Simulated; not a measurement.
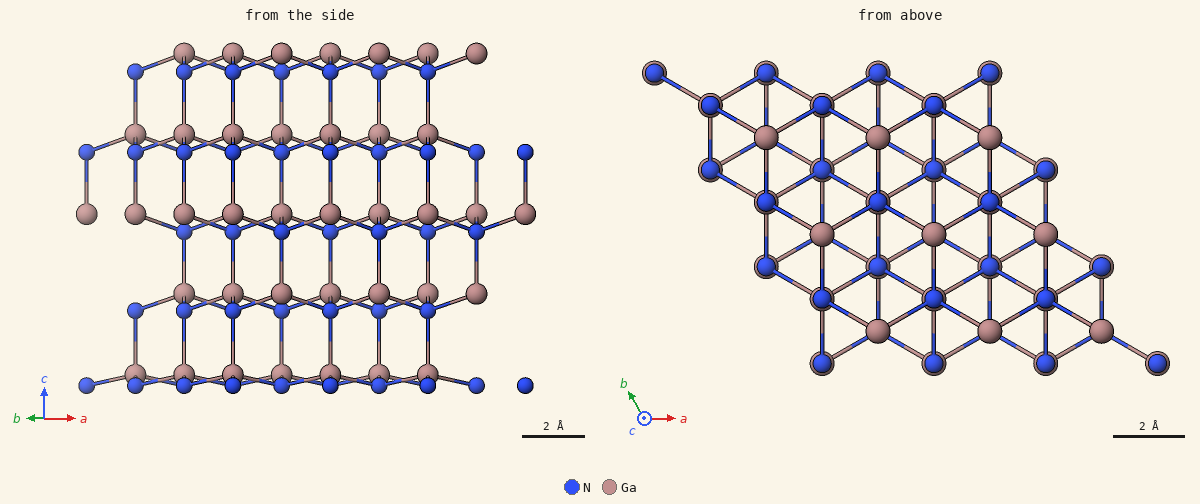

A ball-and-stick picture of a periodic slab, seen from the side and from above. The surface normal points up in side views; the vacuum is left out. 3×3 cells are drawn in the plane, with atoms at the edges repeated.

The cell holds 5 Ga, 5 N. The slab was cut from bulk GaN (F-43m).

**What is its extent along the surface normal?**

About 11 Å from the lowest to the highest atom.

**Which lattice plane is parallel to the surface?**

(1 1 1).

Level of theory and settings: DFT PBEsol, scalar-relativistic, plane waves, PAW, plane waves up to 420 eV, a 9×9×1 grid in reciprocal space, Gaussian smearing of 0.05 eV, no spin polarisation.

**What is the work function on either side?**

4.02 eV at the top and 6.48 eV at the bottom.

The structure was taken from a structure based on an entry of the Materials Project, from which, or from its relaxed cell, a slab was cut. The atoms were relaxed in a fixed cell with DFT PBEsol, scalar-relativistic, plane waves, PAW.

Timing: the PBEsol relaxation behind this (10 atoms in its input) took 6.6 min of wall time on one thread of Intel Xeon at 2.5 GHz (Skylake/Cascade Lake), with a peak memory of 0.5 GiB. The host was shared, and the program was a development build.
